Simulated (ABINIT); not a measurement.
# Ti2Co (Fd-3m) in ABINIT: reference runs

How does Ti2Co come out in PBE? The cell is run as given.

Program: ABINIT 10.8.3 (patched build). These are calculated values, not measurements. Logs are shortened: lines on timing, memory, paths and dates and some standing lists are left out, and cuts for length are marked. The log counts tension as positive stress, the text compression.

## 1. The crystal as given

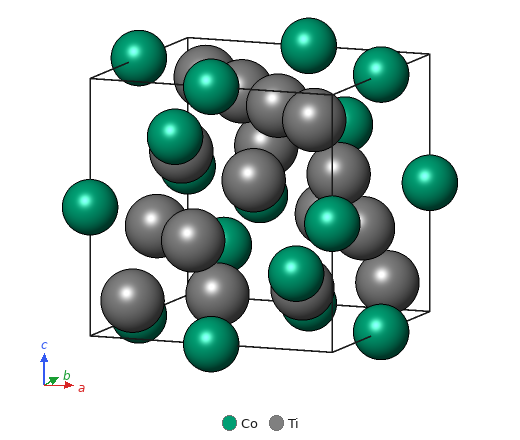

The structure, seen slightly off an axis (cobalt teal, titanium grey).

## 2. Single point, PBE, collinear spin, ferromagnetic start

File run.abi:

```
pp_dirpath "./"
pseudos "Co.GGA_PBE-JTH.xml, Ti.GGA_PBE-JTH.xml"

structure "poscar:POSCAR"
natom 6

ecut 707.496042 eV
pawecutdg 48.0
pawxcdev 0

kptopt 1
ngkpt 7 7 7
nshiftk 1
shiftk 0.0 0.0 0.0

ixc 11

nband 52
occopt 3
tsmear 0.00183747

nsppol 2
spinat
     0.0000000000     0.0000000000     2.0000000000
     0.0000000000     0.0000000000     2.0000000000
     0.0000000000     0.0000000000     1.0000000000
     0.0000000000     0.0000000000     1.0000000000
     0.0000000000     0.0000000000     1.0000000000
     0.0000000000     0.0000000000     1.0000000000

nstep 100
tolvrs 1.0e-9

iomode 3
prtwf 0
prteig 0
prtebands 0
enunit 2
prtden 1
prtvha 1
prtvclmb 1
prtpot 1
```

File POSCAR:

```
Ti2Co
1.0
    0.0000000000      3.3650000000      3.3650000000
    3.3650000000      0.0000000000      3.3650000000
    3.3650000000      3.3650000000      0.0000000000
Co Ti
2 4
Direct
    0.7500000000      0.7500000000      0.7500000000  Co
    0.5000000000      0.5000000000      0.5000000000  Co
    0.1250000000      0.6250000000      0.1250000000  Ti
    0.1250000000      0.1250000000      0.6250000000  Ti
    0.6250000000      0.1250000000      0.1250000000  Ti
    0.1250000000      0.1250000000      0.1250000000  Ti
```

Potentials or basis: JTH PAW PBE v2.0.

Started as:

```sh
$ mpirun --bind-to none -np 4 abinit run.abi > log 2>&1
```

run.abo:

```text
.Version 10.8.3 of ABINIT
 Symmetries : space group Fd -3 m (#227); Bravais cF (face-center cubic)
================================================================================
 Values of the parameters that define the memory need of the present run
     intxc =       0    ionmov =       0      iscf =      17    lmnmax =      18
     lnmax =       6     mgfft =      45  mpssoang =       3    mqgrid =    3001
     natom =       6  nloc_mem =       2    nspden =       2   nspinor =       1
    nsppol =       2      nsym =      48    n1xccc =       1    ntypat =       2
    occopt =       3   xclevel =       2
       mpw =        3278          nfft =       91125          nkpt =          20
Pmy_natom=         2
 PAW method is used; the additional fine FFT grid is defined by:
   mgfftf=        60    nfftf =    216000
================================================================================
================================================================================

--------------------------------------------------------------------------------
------------- Echo of variables that govern the present computation ------------
--------------------------------------------------------------------------------
 -outvars: echo values of preprocessed input variables --------
            acell      1.0000000000E+00  1.0000000000E+00  1.0000000000E+00 Bohr
              amu      5.89332000E+01  4.78800000E+01
             ecut      2.60000000E+01 Hartree
           enunit           2
              ixc          11
         kptrlatt        7    0    0      0    7    0      0    0    7
          kptrlen      6.29501796E+01
            natom           6
            nband          52
            ngfft          45      45      45
          ngfftdg          60      60      60
             nkpt          20
           nspden           2
           nsppol           2
            nstep         100
             nsym          48
           ntypat           2
           occopt           3
        pawecutdg      4.80000000E+01 Hartree
         pawxcdev           0
        prtebands           0
           prteig           0
           prtpot           1
         prtvclmb           1
           prtvha           1
            prtwf           0
            rprim      0.0000000000E+00  6.3589284137E+00  6.3589284137E+00
                       6.3589284137E+00  0.0000000000E+00  6.3589284137E+00
                       6.3589284137E+00  6.3589284137E+00  0.0000000000E+00
          spgroup         227
           spinat      0.0000000000E+00  0.0000000000E+00  2.0000000000E+00
                       0.0000000000E+00  0.0000000000E+00  2.0000000000E+00
                       0.0000000000E+00  0.0000000000E+00  1.0000000000E+00
                       0.0000000000E+00  0.0000000000E+00  1.0000000000E+00
                       0.0000000000E+00  0.0000000000E+00  1.0000000000E+00
                       0.0000000000E+00  0.0000000000E+00  1.0000000000E+00
           tolvrs      1.00000000E-09
           tsmear      1.83747000E-03 Hartree
            typat      1  1  2  2  2  2
           useylm           1
           xangst      5.0475000000E+00  5.0475000000E+00  5.0475000000E+00
                       3.3650000000E+00  3.3650000000E+00  3.3650000000E+00
                       2.5237500000E+00  8.4125000000E-01  2.5237500000E+00
                       2.5237500000E+00  2.5237500000E+00  8.4125000000E-01
                       8.4125000000E-01  2.5237500000E+00  2.5237500000E+00
                       8.4125000000E-01  8.4125000000E-01  8.4125000000E-01
            xcart      9.5383926205E+00  9.5383926205E+00  9.5383926205E+00
                       6.3589284137E+00  6.3589284137E+00  6.3589284137E+00
                       4.7691963103E+00  1.5897321034E+00  4.7691963103E+00
                       4.7691963103E+00  4.7691963103E+00  1.5897321034E+00
                       1.5897321034E+00  4.7691963103E+00  4.7691963103E+00
                       1.5897321034E+00  1.5897321034E+00  1.5897321034E+00
             xred      7.5000000000E-01  7.5000000000E-01  7.5000000000E-01
                       5.0000000000E-01  5.0000000000E-01  5.0000000000E-01
                       1.2500000000E-01  6.2500000000E-01  1.2500000000E-01
                       1.2500000000E-01  1.2500000000E-01  6.2500000000E-01
                       6.2500000000E-01  1.2500000000E-01  1.2500000000E-01
[... 225 lines left out ...]
   0.33277    0.33277    0.34826    0.34826    0.34826    0.35204    0.35204    0.39226
   0.39226    0.39226    0.39330    0.39330    0.54308    0.54308    0.54308    0.55322
   0.55322    0.55322    0.55841    0.56212
      occupation numbers for kpt#   1
   1.00000    1.00000    1.00000    1.00000    1.00000    1.00000    1.00000    1.00000
   1.00000    1.00000    1.00000    1.00000    1.00000    1.00000    1.00000    1.00000
   1.00000    1.00000    1.00000    1.00000    1.00000    1.00000    1.00000    1.00000
   1.00000    1.00000    1.00000    1.00000    1.00000    1.00000    1.00000    1.00000
   1.00000    1.00000    1.00000    1.00000    1.00000    1.00000    1.00000    0.89070
   0.89070    0.89070    0.82258    0.82258    0.00000    0.00000    0.00000    0.00000
   0.00000    0.00000    0.00000    0.00000
 prteigrs : prtvol=0 or 1, do not print more k-points.

 Eigenvalues (hartree) for nkpt=  20  k points, SPIN DOWN:
 kpt#   1, nband= 52, wtk=  0.00292, kpt=  0.0000  0.0000  0.0000 (reduced coord)
  -3.06549   -3.06535   -1.71602   -1.71602   -1.71602   -1.71543   -1.71543   -1.71543
  -1.67116   -1.64483   -1.64483   -1.64483   -0.86500   -0.81285   -0.81285   -0.81285
  -0.79594   -0.79594   -0.75668   -0.75668   -0.75668   -0.74747   -0.74747   -0.74747
   0.15492    0.23680    0.30245    0.30245    0.30245    0.31258    0.31258    0.31258
   0.34624    0.34624    0.36102    0.36102    0.36616    0.36616    0.36616    0.40246
   0.40246    0.40479    0.40479    0.40479    0.54179    0.54179    0.54179    0.55377
   0.55377    0.55377    0.56029    0.56142
      occupation numbers for kpt#   1
   1.00000    1.00000    1.00000    1.00000    1.00000    1.00000    1.00000    1.00000
   1.00000    1.00000    1.00000    1.00000    1.00000    1.00000    1.00000    1.00000
   1.00000    1.00000    1.00000    1.00000    1.00000    1.00000    1.00000    1.00000
   1.00000    1.00000    1.00000    1.00000    1.00000    1.00000    1.00000    1.00000
   1.00000    1.00000    1.00000    1.00000    1.00000    1.00000    1.00000    0.03074
   0.03074    0.00882    0.00882    0.00882    0.00000    0.00000    0.00000    0.00000
   0.00000    0.00000    0.00000    0.00000
 prteigrs : prtvol=0 or 1, do not print more k-points.

 Fermi (or HOMO) energy (eV) =  10.77896   Average Vxc (eV)= -12.25419
 Eigenvalues (   eV  ) for nkpt=  20  k points, SPIN UP:
 kpt#   1, nband= 52, wtk=  0.00292, kpt=  0.0000  0.0000  0.0000 (reduced coord)
 -84.05289  -84.04903  -47.31555  -47.31555  -47.31555  -47.30006  -47.30006  -47.30006
 -45.48974  -44.77151  -44.77151  -44.77151  -23.57814  -22.13185  -22.13185  -22.13185
 -21.66238  -21.66238  -20.59141  -20.59141  -20.59141  -20.36483  -20.36483  -20.36483
   4.23435    6.41117    8.08707    8.08707    8.08707    8.44921    8.44921    8.44921
   9.05512    9.05512    9.47658    9.47658    9.47658    9.57938    9.57938   10.67407
  10.67407   10.67407   10.70227   10.70227   14.77794   14.77794   14.77794   15.05375
  15.05375   15.05393   15.19498   15.29609
 prteigrs : prtvol=0 or 1, do not print more k-points.

 Eigenvalues (   eV  ) for nkpt=  20  k points, SPIN DOWN:
 kpt#   1, nband= 52, wtk=  0.00292, kpt=  0.0000  0.0000  0.0000 (reduced coord)
 -83.41632  -83.41235  -46.69526  -46.69526  -46.69526  -46.67927  -46.67927  -46.67927
 -45.47459  -44.75797  -44.75797  -44.75797  -23.53775  -22.11884  -22.11884  -22.11884
 -21.65873  -21.65873  -20.59038  -20.59038  -20.59038  -20.33978  -20.33978  -20.33978
   4.21558    6.44352    8.23009    8.23009    8.23009    8.50566    8.50566    8.50566
   9.42155    9.42155    9.82394    9.82394    9.96359    9.96359    9.96359   10.95151
  10.95151   11.01503   11.01503   11.01503   14.74280   14.74280   14.74280   15.06882
  15.06883   15.06885   15.24617   15.27694
 prteigrs : prtvol=0 or 1, do not print more k-points.

--- !EnergyTerms
iteration_state     : {dtset: 1, }
comment             : Components of total free energy in Hartree
kinetic             :  5.57514236185324E+01
hartree             :  1.18202172832840E+02
xc                  : -1.95794306522473E+01
Ewald energy        : -3.72814765608643E+02
psp_core            :  2.10833501551842E+01
local_psp           : -3.80261483033475E+02
PAW spherical_terms :  5.03327720515420E+01
internal            : -5.27285960636267E+02
'-kT*entropy'       : -2.54010026269433E-03
total_energy        : -5.27288500736530E+02
total_energy_eV     : -1.43482510566059E+04
...

--- !EnergyTermsDC
iteration_state     : {dtset: 1, }
comment             : '"Double-counting" decomposition of free energy'
band_energy         : -5.37395358907409E+01
Ewald energy        : -3.72814765608643E+02
psp_core            :  2.10833501551842E+01
xc_dc               : -1.14677274575268E+02
PAW spherical_terms : -7.13773312531955E+00
internal            : -5.27285959044787E+02
'-kT*entropy'       : -2.54010026269433E-03
total_energy_dc     : -5.27288499145049E+02
total_energy_dc_eV  : -1.43482510132996E+04
...

--- !EnergyTermsWithPAWCore
iteration_state     : {dtset: 1, }
comment             : 'Components of total free energy, including PAW core contributions'
Total energy        : -6.20201123801980E+03
Total energy DC     : -6.20201123642831E+03
Total energy (eV)   : -1.68765323299671E+05
Total energy DC (eV): -1.68765323256365E+05
...

 Cartesian components of stress tensor (hartree/bohr^3)
  sigma(1 1)= -8.15086682E-04  sigma(3 2)=  0.00000000E+00
  sigma(2 2)= -8.15086682E-04  sigma(3 1)=  0.00000000E+00
  sigma(3 3)= -8.15086682E-04  sigma(2 1)=  0.00000000E+00

-Cartesian components of stress tensor (GPa)         [Pressure=  2.3981E+01 GPa]
- sigma(1 1)= -2.39806781E+01  sigma(3 2)=  0.00000000E+00
- sigma(2 2)= -2.39806781E+01  sigma(3 1)=  0.00000000E+00
- sigma(3 3)= -2.39806781E+01  sigma(2 1)=  0.00000000E+00

== END DATASET(S) ==============================================================
================================================================================

 -outvars: echo values of variables after computation  --------
            acell      1.0000000000E+00  1.0000000000E+00  1.0000000000E+00 Bohr
           etotal     -5.2728849915E+02
            fcart     -1.8746184914E-30  6.0649421782E-31  6.6163005580E-31
                       4.0800520108E-30 -1.7092109775E-30 -6.6163005580E-31
                      -5.5135837983E-31  2.7567918992E-31 -2.9193718007E-47
                      -5.5135837983E-31  2.7567918992E-31 -2.9193718007E-47
                      -5.5135837983E-31  2.7567918992E-31 -2.9193718007E-47
                      -5.5135837983E-31  2.7567918992E-31 -2.9193718007E-47
            rprim      0.0000000000E+00  6.3589284137E+00  6.3589284137E+00
                       6.3589284137E+00  0.0000000000E+00  6.3589284137E+00
                       6.3589284137E+00  6.3589284137E+00  0.0000000000E+00
           strten     -8.1508668168E-04 -8.1508668168E-04 -8.1508668168E-04
                       0.0000000000E+00  0.0000000000E+00  0.0000000000E+00
           xangst      5.0475000000E+00  5.0475000000E+00  5.0475000000E+00
                       3.3650000000E+00  3.3650000000E+00  3.3650000000E+00
                       2.5237500000E+00  8.4125000000E-01  2.5237500000E+00
                       2.5237500000E+00  2.5237500000E+00  8.4125000000E-01
                       8.4125000000E-01  2.5237500000E+00  2.5237500000E+00
                       8.4125000000E-01  8.4125000000E-01  8.4125000000E-01
             xred      7.5000000000E-01  7.5000000000E-01  7.5000000000E-01
                       5.0000000000E-01  5.0000000000E-01  5.0000000000E-01
                       1.2500000000E-01  6.2500000000E-01  1.2500000000E-01
                       1.2500000000E-01  1.2500000000E-01  6.2500000000E-01
                       6.2500000000E-01  1.2500000000E-01  1.2500000000E-01
                       1.2500000000E-01  1.2500000000E-01  1.2500000000E-01
 Calculation completed.
```

It took 9.8 min on 4 MPI ranks of Intel Xeon Platinum 8175M at 2.50GHz (Skylake/Cascade Lake), shared host; peak memory 1 GiB.

What came out:

```yaml
Free_energy: -14348.2510 eV
Pressure: 24.0 GPa
Band_gap_on_the_k_mesh: none (metal or under the smearing width)
Net_moment: 1.03 μB per cell
Site_moments: Co +0.54; Ti +0.01 μB
```

Levels at points of the mesh, in eV from the Fermi level:
Spin up:
```tsv
k point	band 40	band 41	band 42	band 43	band 44	band 45
(0.00, 0.00, 0.00)	-0.10	-0.10	-0.10	-0.08	-0.08	4.00
```
Spin down:
| k point | band 37 | band 38 | band 39 | band 40 | band 41 | band 42 | band 43 | band 44 |
| --- | --- | --- | --- | --- | --- | --- | --- | --- |
| (0.00, 0.00, 0.00) | -0.82 | -0.82 | -0.82 | 0.17 | 0.17 | 0.24 | 0.24 | 0.24 |

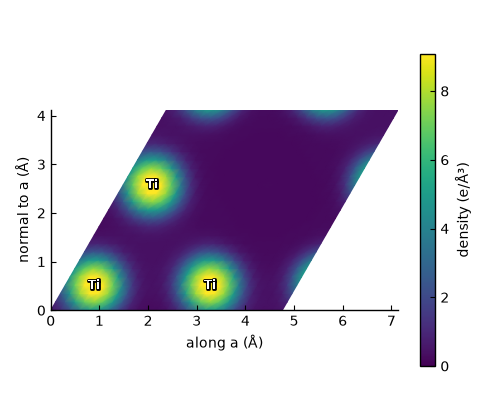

Electron density as the program wrote it (valence pseudo-density with compensation charges) in the ac plane at y = 0.125 (fractional), which holds Ti.

Caveat: small starting moments can end in a higher magnetic state in this program; so large a pressure means that the cell lies far from this level's equilibrium, or that cutoff or potentials fall short; the atomic spheres overlap.

(Continued in part 2 of 2.)
